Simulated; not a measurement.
# Run report: Ga₁₈SeN₁₇, geometry relaxation (part 1 of 4)

- system: Ga₁₈SeN₁₇ (defect cell, 36 atoms in the cell)
- method: DFT PBE, scalar-relativistic, plane waves, PAW, spin-polarised

The structure derives from a Materials Project entry. It belongs to a series of runs on one base structure; here: Se_N, charge +0, atoms relaxed at the host's cell.

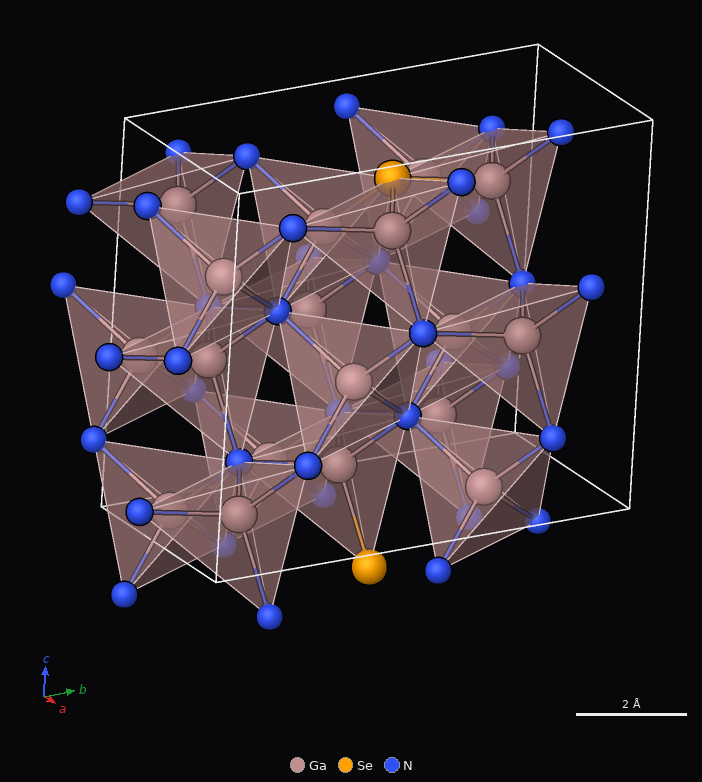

Fig. 1: The input geometry (polyhedral view of the cell of the calculation, seen slightly off an axis; polyhedra are completed across the faces of the cell).

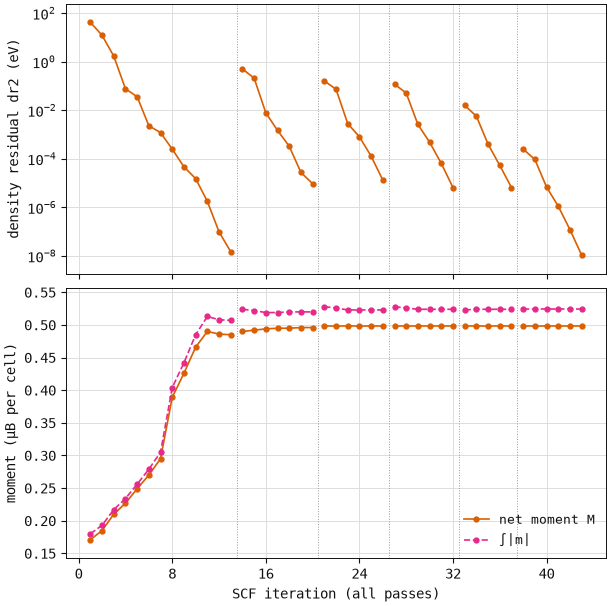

Fig. 2: Convergence of the self-consistent field: density residual dr2 and magnetic moment against the SCF iteration. The dotted lines part the SCF passes of the relaxation: geometry steps, rejected trials and re-solves on a re-selected basis. The 6 passes take 5 to 13 iterations each, 43 in all. The net moment goes from 0.2 to 0.5 μB per cell.

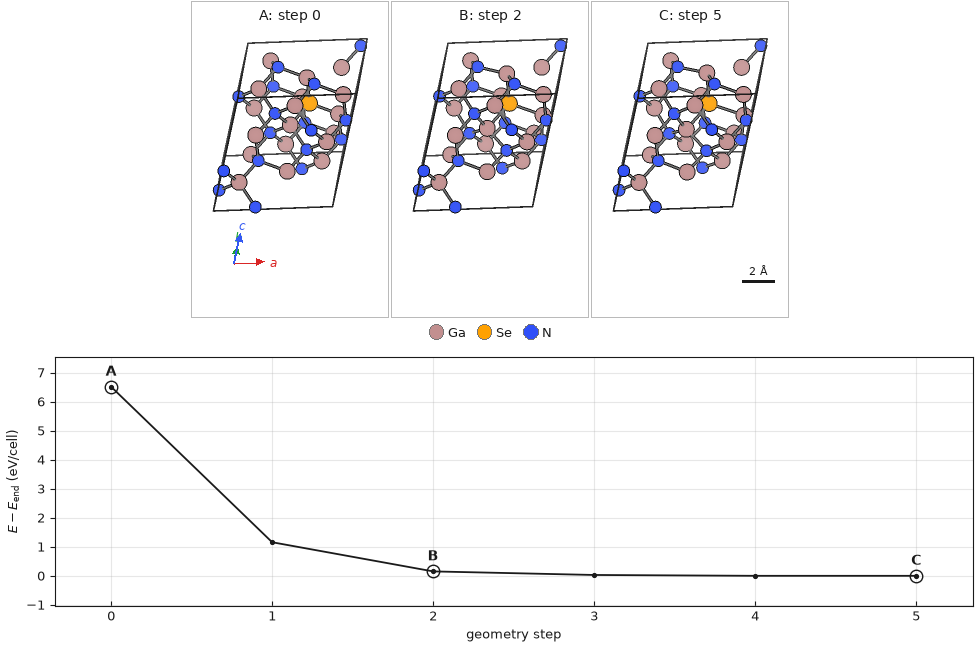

Fig. 3: Frames of the relaxation (ball-and-stick view of the cell of the calculation (origin shifted), seen at an oblique angle) above the curves, on which the letters mark them (the first geometry is step 0 here and step 1 in the log).

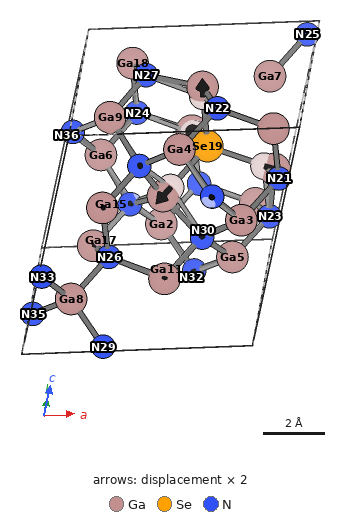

Fig. 4: Start (faint) and end (solid) with the displacements as black arrows, magnified 2 times (ball-and-stick view of the cell of the calculation (origin shifted), seen at an oblique angle). Ga1 moves most: 0.40 Å. By element the largest moves are Ga 0.40 Å, N 0.08 Å, Se 0.03 Å. The lattice vectors keep their values. Distances before and after: Ga1–Se19 1.975 → 2.350 Å, Ga10–Se19 1.967 → 2.330 Å, Ga10–N34 1.975 → 1.925 Å, Ga10–N20 1.967 → 1.923 Å. Among the angles that change: Se19–Ga10–N20 109.8° → 99.1°, Ga1–N28–Ga17 109.2° → 98.6°, Se19–Ga1–N28 109.2° → 99.2°. After 5 geometry steps the energy has fallen by 6.511 eV per cell of the calculation. The largest force component goes from 11 to 0.0097 eV/Å. (Atoms are counted from 1 in the order of the input.)

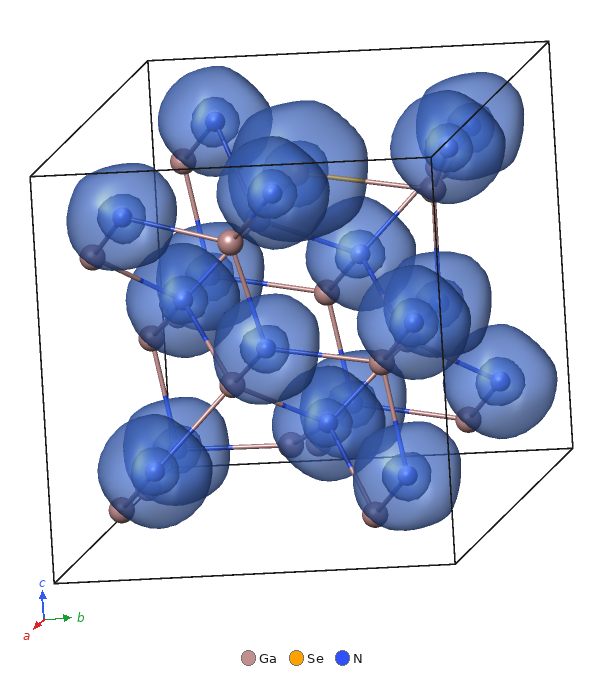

Fig. 5: Isosurface of the ELF at 0.65 (blue), seen slightly off an axis. Core shells and regions of very low density are left out. Sticks mark near contacts. The outline is the calculation cell. Profiles from the grid: Ga–N (1.92 Å): the ELF is about 0.50 at the midpoint. Ga–Se (2.33 Å): the ELF is about 0.65 at the midpoint. The fields are those of the smooth PAW valence density.

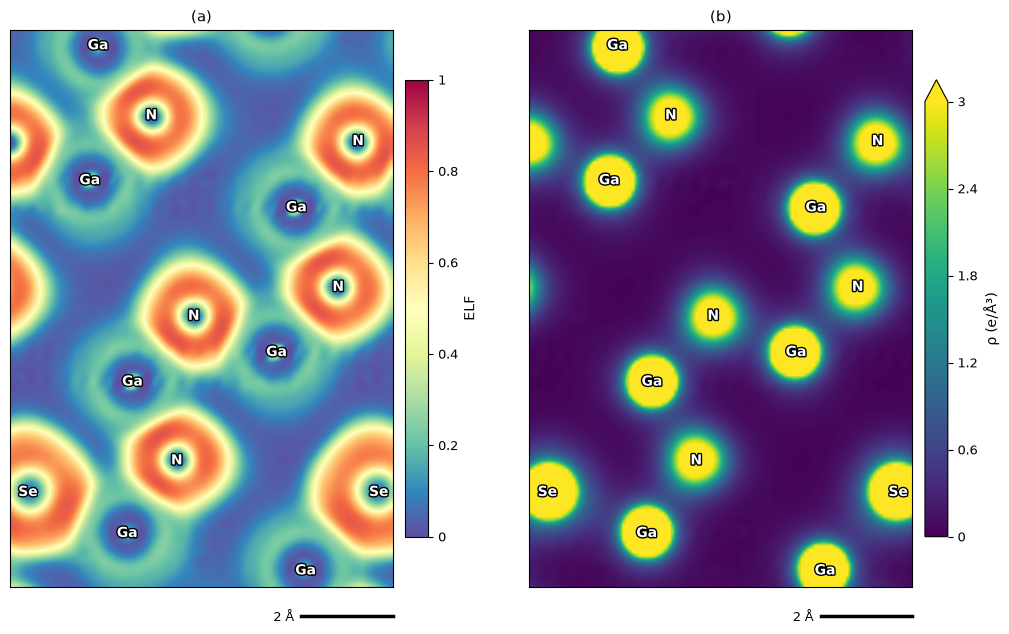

Fig. 6: (a) ELF; (b) valence pseudo-density on the (101̄) plane of the calculation cell. Ga–N (1.93 Å): ρ is about 0.78 e/Å³ halfway; the ELF is about 0.50 at the midpoint. Ga–Se (2.35 Å): the density is about 0.56 e/Å³ at the midpoint; the ELF is about 0.65 at the midpoint (no shared pair; the contact is polar). Ga–N (1.97 Å): ρ is about 0.72 e/Å³ halfway; the ELF is about 0.50 at the midpoint. The density dies away to nearly zero in the voids.

The input that produced these results follows, with the program's output.

The input
```yaml
crystal:
  lattice:
    - [4.8275357019, 2.787179037, 5.2431089459]
    - [-4.8275357019, 2.787179037, 5.2431089459]
    - [1.0e-10, -5.574358074, 5.2431089459]
  atoms:
    - { symbol: Ga, position: [0.3886005038, 0.3886005038, 0.7219338371], spin: 0.2 }
    - { symbol: Ga, position: [0.3886005038, 0.7219338371, 0.3886005038] }
    - { symbol: Ga, position: [0.7219338371, 0.0552671704, 0.7219338371] }
    - { symbol: Ga, position: [0.3886005038, 0.0552671704, 0.0552671704] }
    - { symbol: Ga, position: [0.7219338371, 0.3886005038, 0.3886005038] }
    - { symbol: Ga, position: [0.0552671704, 0.7219338371, 0.7219338371] }
    - { symbol: Ga, position: [0.7219338371, 0.7219338371, 0.0552671704] }
    - { symbol: Ga, position: [0.0552671704, 0.0552671704, 0.3886005038] }
    - { symbol: Ga, position: [0.0552671704, 0.3886005038, 0.0552671704] }
    - { symbol: Ga, position: [0.4441560593, 0.7774893926, 0.7774893926], spin: 0.2 }
    - { symbol: Ga, position: [0.4441560593, 0.110822726, 0.4441560593] }
    - { symbol: Ga, position: [0.7774893926, 0.4441560593, 0.7774893926], spin: 0.2 }
    - { symbol: Ga, position: [0.4441560593, 0.4441560593, 0.110822726], spin: 0.2 }
    - { symbol: Ga, position: [0.7774893926, 0.7774893926, 0.4441560593] }
    - { symbol: Ga, position: [0.110822726, 0.110822726, 0.7774893926] }
    - { symbol: Ga, position: [0.7774893926, 0.110822726, 0.110822726] }
    - { symbol: Ga, position: [0.110822726, 0.4441560593, 0.4441560593] }
    - { symbol: Ga, position: [0.110822726, 0.7774893926, 0.110822726] }
    - { symbol: Se, position: [0.514177274, 0.514177274, 0.8475106074], spin: 0.2 }
    - { symbol: "N", position: [0.514177274, 0.8475106074, 0.514177274] }
    - { symbol: "N", position: [0.8475106074, 0.1808439407, 0.8475106074] }
    - { symbol: "N", position: [0.514177274, 0.1808439407, 0.1808439407] }
    - { symbol: "N", position: [0.8475106074, 0.514177274, 0.514177274] }
    - { symbol: "N", position: [0.1808439407, 0.8475106074, 0.8475106074] }
    - { symbol: "N", position: [0.8475106074, 0.8475106074, 0.1808439407] }
    - { symbol: "N", position: [0.1808439407, 0.1808439407, 0.514177274] }
    - { symbol: "N", position: [0.1808439407, 0.514177274, 0.1808439407] }
    - { symbol: "N", position: [0.2363994962, 0.5697328296, 0.5697328296] }
    - { symbol: "N", position: [0.2363994962, 0.9030661629, 0.2363994962] }
    - { symbol: "N", position: [0.5697328296, 0.2363994962, 0.5697328296] }
    - { symbol: "N", position: [0.2363994962, 0.2363994962, 0.9030661629] }
    - { symbol: "N", position: [0.5697328296, 0.5697328296, 0.2363994962] }
    - { symbol: "N", position: [0.9030661629, 0.9030661629, 0.5697328296] }
    - { symbol: "N", position: [0.5697328296, 0.9030661629, 0.9030661629] }
    - { symbol: "N", position: [0.9030661629, 0.2363994962, 0.2363994962] }
    - { symbol: "N", position: [0.9030661629, 0.5697328296, 0.9030661629] }
  host:
    lattice:
      - [3.2183571346, 0.0, 0.0]
      - [-1.6091785673, 2.787179037, 0.0]
      - [0.0, 0.0, 5.2431089459]
    atoms:
      - { symbol: Ga, position: [0.6666666667, 0.3333333333, 0.4991348446] }
      - { symbol: Ga, position: [0.3333333333, 0.6666666667, 0.9991348446] }
      - { symbol: "N", position: [0.6666666667, 0.3333333333, 0.8758651554] }
      - { symbol: "N", position: [0.3333333333, 0.6666666667, 0.3758651554] }
basis:
  ecutwfc: 420
  xc_grid: 2
kpoints:
  mp_grid: { grid: [2, 2, 2], shift: [0.5, 0.5, 0.5] }
hamiltonian:
  xc: pbe
scf:
  occupations: { method: gaussian, width: 0.02 }
  lower_state_search: "off"
output:
  forces: true
  stress: false
  eigenvalues: true
  populations: true
  charged_corrections:
    defect_position: [0.51417727, 0.51417727, 0.84751061]
    epsilon: [[10.4913, 0.0, 0.0], [0.0, 10.4913, 0.0], [0.0, 0.0, 11.6886]]
  write_density: true
  write_potential: true
  elf: true
  volumetric_format: npy
magnetization:
  spin_polarized: true
relax:
  adjacent_minimum: "off"
  f_tol: 0.03
  max_steps: 40
```

Run as:
```bash
dft run input.yaml --threads 8 --pin off --max-ram 16384MiB --backend cpu --events-out ev --progress --plain --runs-dir out
```

What the program printed
```
Engine: dft, aarch64-unknown-linux-gnu
Pseudopotentials: kind: paw
Pseudopotential: Ga, paw, valence charge 13, recommended cutoff 420 eV (normal), Ga.paw
Pseudopotential: Se, paw, valence charge 16, recommended cutoff 420 eV (normal), Se.paw
Pseudopotential: N, paw, valence charge 5, recommended cutoff 420 eV (normal), N.paw
Functional definition: PBE
  parameter kappa = 0.804
  parameter beta = 0.06672455060314922
  exchange = pbe_x(kappa = kappa, mu = beta*pi^2/3)
  correlation = pbe_c(beta = beta)
Crystal: 36 atoms, lattice volume = 423.283 Å³
Basis set: ecut = 420 eV, 8267 PW (Γ), exchange–correlation on 108×108×108 points (8 copies of the dense FFT grid, shifted against one another)
Bands: 204, of which v1, the nominal top of the filled ones, is band 168 counted from 1 (167 counted from 0)
Symmetry: 6 space group operations
Space group: R3m (ITA 160), of the structure as read, at distance tolerance 7.5e-5 Å
Magnetic group: BNS 160.65 (UNI 1295), of the structure as read, at distance tolerance 7.5e-5 Å
k-points: 2 of 8 (time reversal used)
Non-local potential: Ga, projectors of the file, l = 0: 2, l = 1: 2, l = 2: 3, l = 3: 1
Non-local potential: Se, projectors of the file, l = 0: 2, l = 1: 2, l = 2: 3, l = 3: 1
Non-local potential: N, projectors of the file, l = 0: 2, l = 1: 2, l = 2: 1
PAW form: soft (Blöchl's): semilocal exchange-correlation on the pseudo side does not see the compensation charge
PAW one-centre angular grid: Ga, 590 points (default); XC on 64 Gauss nodes
PAW one-centre angular grid: Se, 590 points (default); XC on 64 Gauss nodes
PAW one-centre angular grid: N, 110 points (default); XC on 64 Gauss nodes
Initial density: superposition of atomic densities (chi_scale 0.1, normalization cell, long waves kept (reshape's long-wave potential 0.12 eV rms))
Starting moments: Σ|m| = 1 μB on 5 of 36 sites
Initial wavefunctions: pseudopotential atomic-orbital guess
Functional: x = pbe(κ = 0.804, μ = 0.2195149727645171), c = pbe(β = 0.06672455060314922)
```

The PBE relaxation behind this (36 atoms in its input) took 89 s of wall time on 8 threads of Arm Neoverse V1, with a peak memory of 2 GiB. The machine was shared, so the time is rough. The program was a development build.
